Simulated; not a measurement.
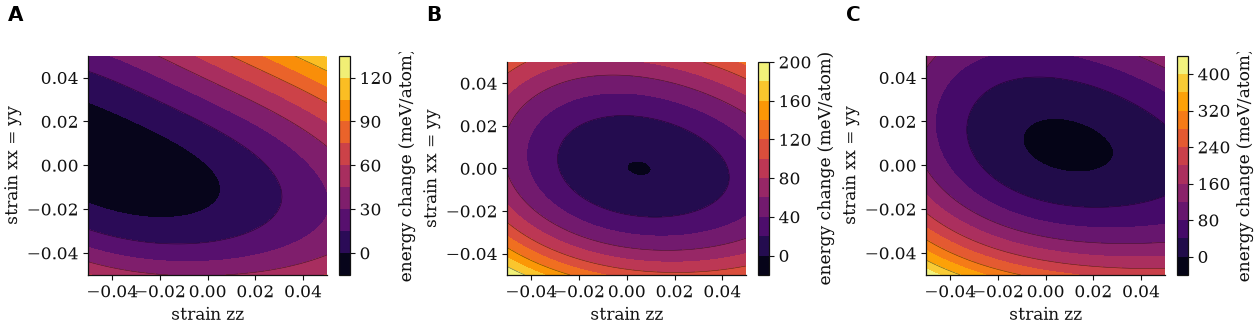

Each panel shows the map of the energy change over strain zz and strain xx = yy for one of these solids: Al, P6_3/mmc (No. 194), 16.7 Å³/atom; GaN, P6_3mc (No. 186), 11.3 Å³/atom; TaN, Fm-3m (No. 225), 10.3 Å³/atom.

Method: biaxial strain in the xy plane and strain along z of a crystal, fractional coordinates fixed, by plane-wave density functional theory with PAW datasets, free energies less that of the undisturbed cell, pressure positive in compression. Level: r2SCAN, no spin polarisation.

Match the panels to the solids.

Answer. A is Al (energy change from −9 meV/atom to 121 meV/atom); B is GaN (energy change from 0 meV/atom to 200 meV/atom); C is TaN (energy change from 0 meV/atom to 428 meV/atom).

For Al, limits of the calculation: reference crystal is not relaxed.

For GaN, limits of the calculation: reference crystal is not relaxed.

For TaN, limits of the calculation: reference crystal is not relaxed.

Time and hardware: 75 of the runs behind this (r2SCAN single point; inputs of 2 to 4 atoms) took 5.3 to 47 s of wall time each (median 18 s), on 1 to 2 threads of various Arm Neoverse and Intel Xeon processors. The hosts were shared with other jobs. The program was a development build.
